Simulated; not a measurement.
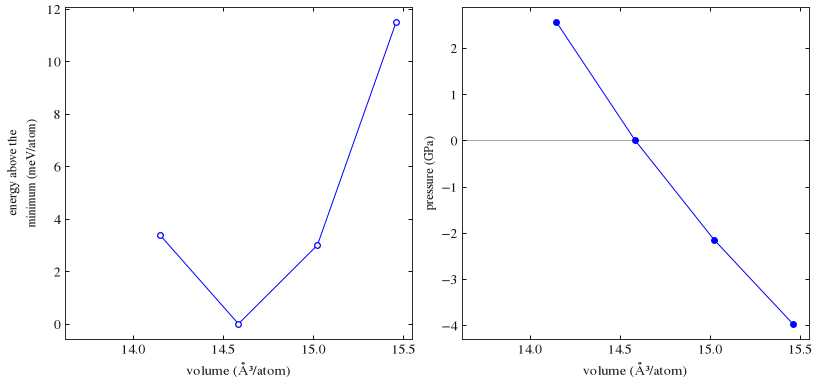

The picture above shows the energy above the minimum and pressure against volume for RbVF₃, space group Pm-3m (No. 221).

Cell as given: a = 4.178 Å, b = 4.178 Å, c = 4.178 Å, α = 90.00°, β = 90.00°, γ = 90.00°; 5 atoms.

Calculation: third-order Birch-Murnaghan fit to density functional energies at scaled volumes of the given relaxed cell, shape and atoms relaxed at each volume (as far as symmetry leaves them free); energies count from the fitted minimum; plane waves with PAW datasets, Γ-centred k mesh. Level: r2SCAN, collinear spin. The state reached is ferromagnetic.

- wave cutoff: 500 eV
- k mesh: 8×8×8
- occupations: Gaussian
- smearing width: 0.02 eV

The point at volume 13.710 Å³/atom is left out of the plot. What does the calculation give there?

```csv
volume (Å³/atom),energy above the minimum (meV/atom),pressure (GPa)
13.710,14.4,5.60
```

Caveats: another magnetic order may lie lower; state may not be the lowest.

Wall-clock times with 5 atoms in the input, where recorded: r2SCAN single point (4 runs), 25 to 35 s each; r2SCAN cell relaxation, 71 s. They ran on one thread of Arm Neoverse V2. Each time covers all that its run computed. The hosts were shared with other jobs. The program was a development build.
